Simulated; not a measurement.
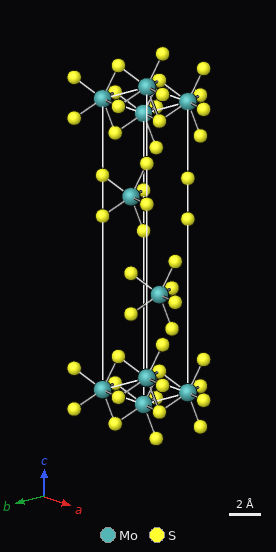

Reference structure: crystalline MoS$_{2}$ (set up in R3m). The picture is a ball-and-stick view of the conventional cell (3 times the calculation's cell), seen from a free direction. Lengths and directions refer to the drawn axes.

Computed with DFT PBE, scalar-relativistic, plane waves, PAW. Settings: plane-wave cutoff 420 eV; k-point mesh 12 × 12 × 12; occupations gaussian; smearing width 0.02 eV; no spin polarisation.

Change: Every sulfur atom is replaced by tellurium, which gives Te$_{2}$Mo. Cell and atoms are relaxed again (to zero pressure within 0.1 GPa, forces under 0.01 eV/Å).

Question: What is the effect?

Answer: The volume per atom goes from 21.78 to 28.86 Å³. Cell: a = b 3.185 → 3.557 Å (+11.7 %), c 22.315 → 23.705 Å (+6.2 %). Volume +32.5 %. The space group stays R3m (No. 160). The gap on the k-mesh: 1.45 eV before, 1.07 eV after.

The changed structure in the same view:

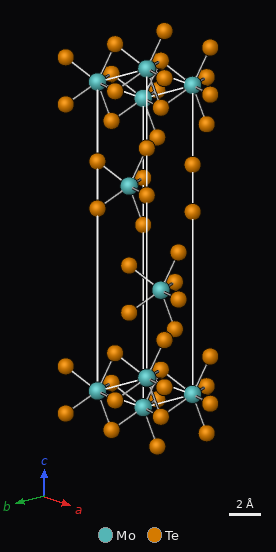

Limits of the set-up: without a dispersion correction the spacing of layers or molecules that only dispersion holds together is unreliable.

Cost: of two of the runs behind this (PBE cell relaxation; inputs of 3 atoms), the shorter needed 41 s of wall time and the longer 3.7 min, on one thread of Intel Xeon 6975P-C (Granite Rapids) or Intel Xeon Platinum 8488C (Sapphire Rapids). The hosts were shared, so the times are rough. The program was a development build.
